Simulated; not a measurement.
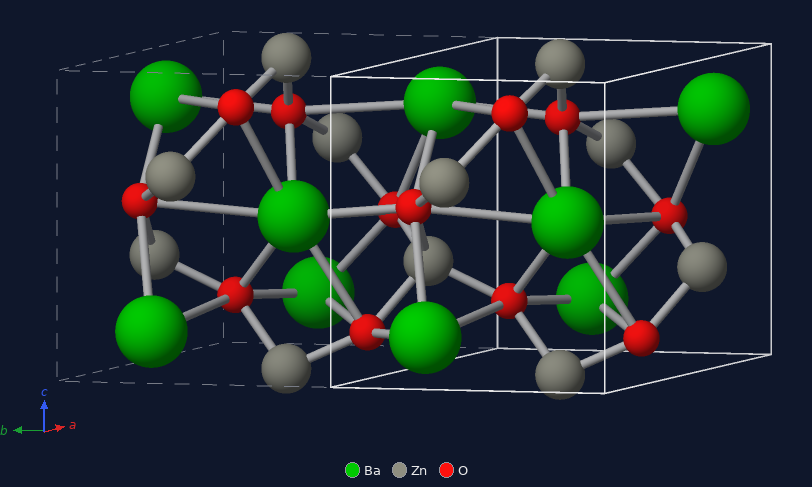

Drawn in the ball-and-stick manner and seen from a general direction. Shown are 1×2×1 repeats of the conventional unit cell, one of them outlined in solid lines.

BaZnO$_{2}$, space group P3_121 (No. 152), a = 5.93 Å, b = 5.93 Å, c = 6.79 Å, α = 90.00°, β = 90.00°, γ = 120.00°.

Electronic-structure method: DFT PBE, scalar-relativistic, plane waves, PAW. Parameters: plane waves up to 420 eV, a 6×6×4 k-point grid, Gaussian smearing of 0.02 eV, no spin polarisation.

**Metal or not?**

A semiconductor at this level, with a gap of 2.37 eV, indirect; the smallest direct gap is 2.38 eV.

**Which way would the volume go on relaxing?**

The computed pressure is 0.0 GPa, close to zero.

Source of the structure: a structure as deposited in the Crystallography Open Database. Earlier steps of the study may have refined or changed the cell and positions. It was run through an electronic-structure code as a DFT input.

The PBE single point behind this (12 atoms in its input) needed 62 s on 2 threads (processor not recorded). The program was a development build.
